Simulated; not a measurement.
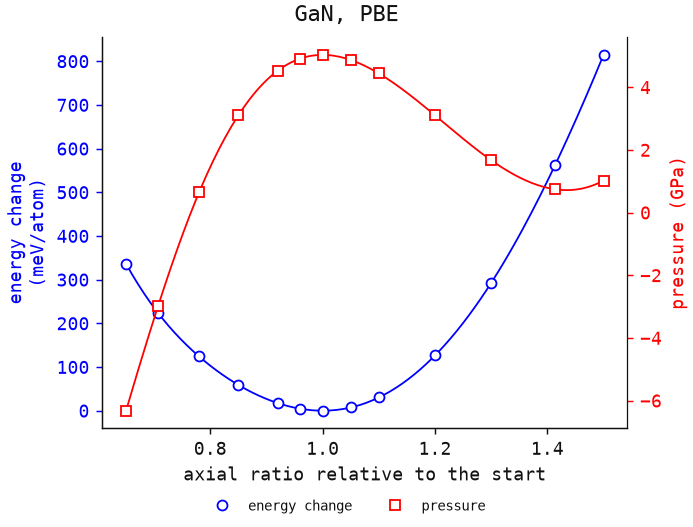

The picture above shows the energy change and pressure against relative axial ratio for GaN, space group F-43m (No. 216).

The given structure:
```yaml
crystal:
  lattice:
    - [0.00000, 2.25350, 2.25350]
    - [2.25350, 0.00000, 2.25350]
    - [2.25350, 2.25350, 0.00000]
  atoms:
    - { symbol: Ga, position: [0.00000, 0.00000, 0.00000] }
    - { symbol: N, position: [0.75000, 0.75000, 0.75000] }
```

Computed with an electronic-structure code: deformation of a crystal at fixed volume, lengths along the axis scaled against those across it, fractional coordinates fixed, by plane-wave density functional theory with PAW datasets, free energies less that of the undisturbed cell, pressure positive in compression; scalar-relativistic. Level: PBE, no spin polarisation.

- wave cutoff: 420 eV
- k mesh: 12×12×12
- occupations: Gaussian
- smearing width: 0.05 eV
- k shift: (0, 0, 0) (mesh steps)
- start: as given
- path: tetragonal
- axis direction: (0, 0, 1) (Cartesian unit vector)

Where does the curve of the energy change have its lowest point?

The lowest computed point is at relative axial ratio 1.000 (0 meV/atom).

What does the pressure do across the range?

It goes from −6.3 GPa at relative axial ratio 0.650 to 1.0 GPa at 1.500, not monotonically, with a high of 5.0 GPa at 1.000, and changes sign near 0.77.

Keep in mind: gap closes along the scan on a mesh chosen for the insulator; reference crystal is not relaxed.

Time and hardware: 13 of the runs behind this (PBE single point; inputs of 2 atoms) took 2.3 to 4.5 s of wall time each (median 4.3 s), on one thread of Arm Neoverse V1 (where recorded). Some hosts were shared, so the times are rough. The program was a development build.
